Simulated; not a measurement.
System: CsCl-type AgCl, space group Pm-3m, 2 atoms in the cell. The cell is scaled uniformly. Method: PBE, built-in PAW, no spin polarisation, no spin-orbit coupling, 8×8×8 k mesh, 420 eV cutoff, Fermi-Dirac smearing of 0.05 eV.

At 20.25 Å³/atom the lowest conduction levels at the points plotted lie 0.57 eV (Γ), 2.80 eV (M), 4.78 eV (R) and 4.91 eV (X) above the valence top at X.

Q: How does each level move from 19.03 Å³/atom to 21.46 Å³/atom?

A: Γ falls by 0.03 eV, M rises by 0.09 eV, R rises by 0.38 eV and X falls by 0.04 eV. Straight lines against ln V have slopes of −0.2 eV at Γ, +0.7 eV at M, +3.2 eV at R and −0.3 eV at X. The lowest is the one at Γ, over the whole range, so among these points the gap stays indirect.

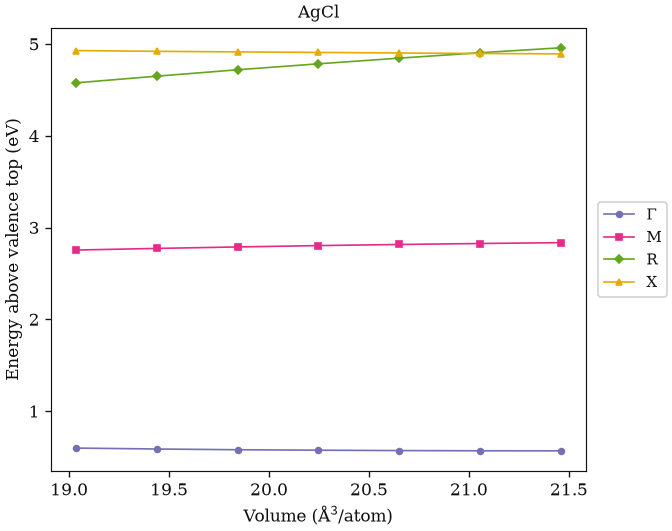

Lowest conduction level at each named k point, counted from the valence-band top at X.

| volume | Γ (eV) | M (eV) | R (eV) | X (eV) | pressure (GPa) |
| --- | --- | --- | --- | --- | --- |
| 19.03 Å³/atom | 0.60 | 2.75 | 4.58 | 4.93 | 3.3 |
| 19.44 Å³/atom | 0.59 | 2.77 | 4.65 | 4.92 | 2.0 |
| 19.84 Å³/atom | 0.58 | 2.79 | 4.72 | 4.91 | 0.9 |
| 20.25 Å³/atom | 0.57 | 2.80 | 4.78 | 4.91 | −0.1 |
| 20.65 Å³/atom | 0.57 | 2.82 | 4.85 | 4.90 | −1.0 |
| 21.06 Å³/atom | 0.57 | 2.83 | 4.90 | 4.90 | −1.8 |
| 21.46 Å³/atom | 0.57 | 2.84 | 4.96 | 4.89 | −2.4 |

LDA, GGA and most meta-GGA functionals understate gaps. The usual form of AgCl is rocksalt.

Cost: 7 timed runs behind this (PBE single point; inputs of 2 atoms) needed 0.78 to 1.1 s of wall time each (median 0.97 s), on 2 threads of Arm Neoverse V1. Launch command: `dft run input.yaml --threads 2 --pin off --max-ram 5120MiB --backend cpu --events-out ev --progress --plain --runs-dir out`. The hosts were shared, and the program was a development build.
